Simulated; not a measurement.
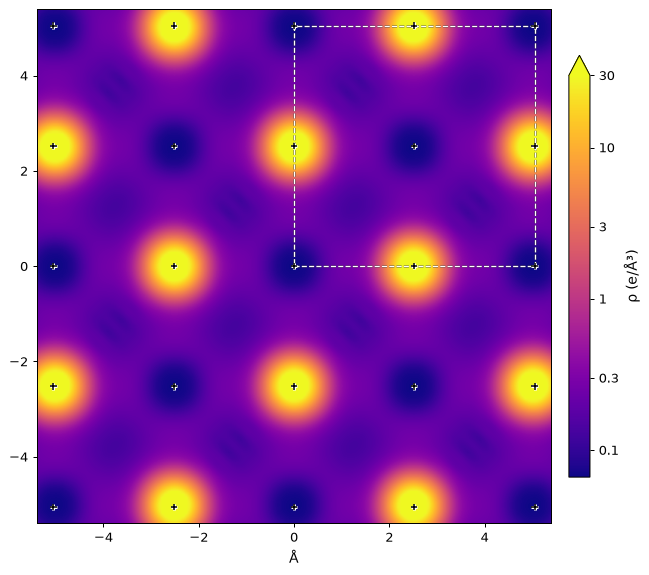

The valence charge density (pseudo) on a plane through atoms (crosses mark nuclei in the plane).

The calculation used an electronic-structure code, DFT PBE, scalar-relativistic, plane waves, PAW.

Candidates:
A. AlCu, a = 5.05 Å, b = 5.05 Å, c = 5.05 Å, α = 90.00°, β = 90.00°, γ = 90.00°. Space group Fm-3m; started from the rock salt_225 prototype, which need not be the ambient phase; computed without spin polarisation.
B. Sn, a = 3.23 Å, b = 3.23 Å, c = 5.66 Å, α = 90.00°, β = 90.00°, γ = 90.00°. Space group I4/mmm; changed on purpose from its base cell (strain +0.015 along x and y, -0.030 along z, atoms carried along).
C. ReSe2, a = 6.65 Å, b = 6.78 Å, c = 7.83 Å, α = 92.48°, β = 103.46°, γ = 118.81°. Space group P-1; a cell that goes back to a database of computed crystals (as listed there, or changed since), not necessarily the ambient phase; computed without spin polarisation.

**Which system is this?**

Candidate A: AlCu on the (010) plane of the conventional cell, which holds Al and Cu. Al–Cu (2.52 Å): ρ at the midpoint is about 0.28 e/Å³.

Wall-clock times: PBE single point, 22 s on one thread; PBE cell relaxation (2 runs, 2 to 12 atoms), 22 s to 12 min each on 1 to 4 threads. They ran on Arm Neoverse V2 or Intel Xeon Platinum 8259CL (Skylake/Cascade Lake). The times give a sense of scale, and aren't a controlled comparison. The hosts were shared, so the times are rough. The program was a development build.
